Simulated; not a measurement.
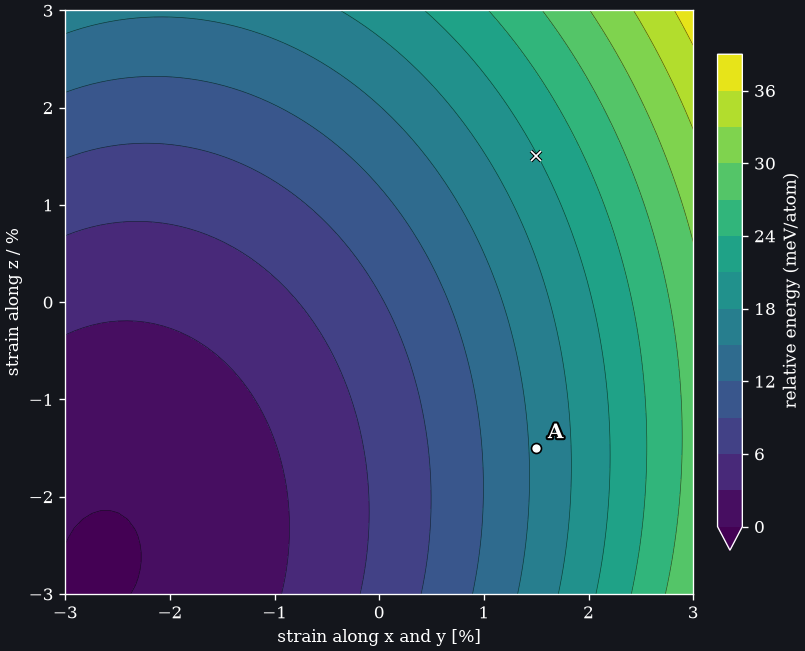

Ba (Pm-3m, No. 221; 1 atom in the cell). 
- The cell is strained homogeneously, by one strain along x and y and another along z, with fractional coordinates fixed (x, y and z along the cube axes).
- The first coordinate is: strain along x and y; the second: strain along z.
- Grid: 5 × 5 points. At 1 point there is no value.
- Energies are in meV/atom, from the lowest grid point.
- The reference cell is the one listed in the database, not relaxed at this level.
- The calculation used DFT PBEsol, scalar-relativistic, plane waves, PAW. Settings: cutoff 420 eV, k-mesh 12×12×12, gaussian smearing 0.15 eV, no spin polarisation.

The picture shows filled contours, crosses at grid points without a value, the point A. Between grid points the surface is interpolated.

**Is A at rest? If not, where is it pushed?**

A, at strain along x and y = 1.5 %, strain along z = −1.5 %, is not a stationary point. The computed force is 7.1 meV/atom for each 1 % towards smaller values of strain along x and y and 0.28 meV/atom for each 1 % towards smaller values of strain along z.
